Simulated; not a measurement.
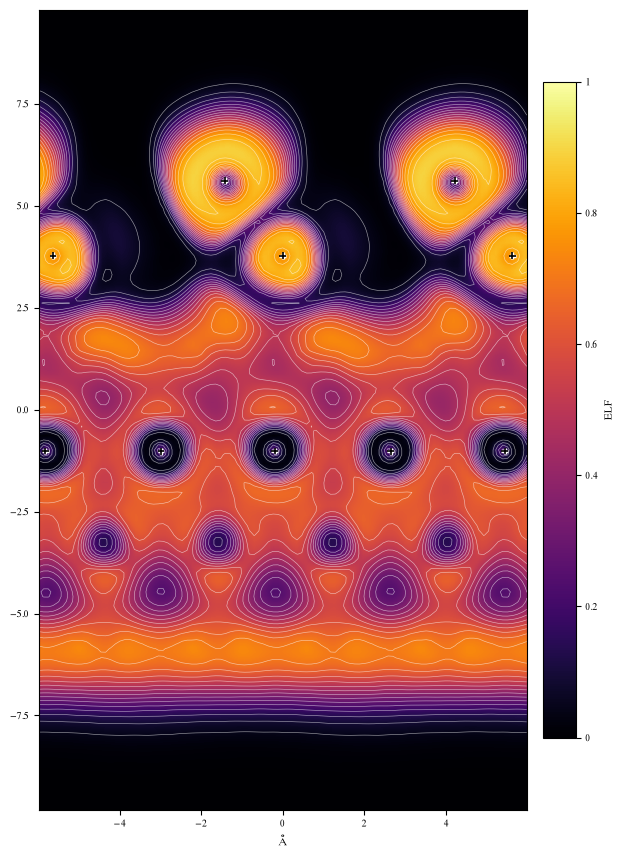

The electron localisation function on a plane through atoms (crosses mark nuclei in the plane).

Level of theory: DFT PBE+D3(BJ), scalar-relativistic, plane waves, PAW.

Candidates:
A. C$_{18}$O (cell with a defect), a = 5.06 Å, b = 5.06 Å, c = 6.61 Å, α = 102.63°, β = 102.63°, γ = 93.98°. 
B. HfAl$_{16}$Cl$_{3}$ (slab), a = 5.63 Å, b = 5.63 Å, c = 26.70 Å, α = 90.00°, β = 90.00°, γ = 120.00°. Computed without spin polarisation.

> Which system is this?

Candidate B: HfAl$_{16}$Cl$_{3}$ on the (100) plane of the calculation cell, a cut from vacuum to vacuum, which holds Al, Hf and Cl. Hf–Cl (2.32 Å): the ELF peaks at about 0.85 in the valence shell of Cl, 0.8 Å from its nucleus, and is about 0.35 at the midpoint.

Time and hardware: of two timed runs behind this (PBE+D3(BJ) relaxation), the shorter needed 2 min of wall time and the longer 14 min, on 2 to 4 threads of AMD EPYC 7R43 (Zen 3) or Intel Xeon Platinum 8375C (Ice Lake). Shared hosts; development build.
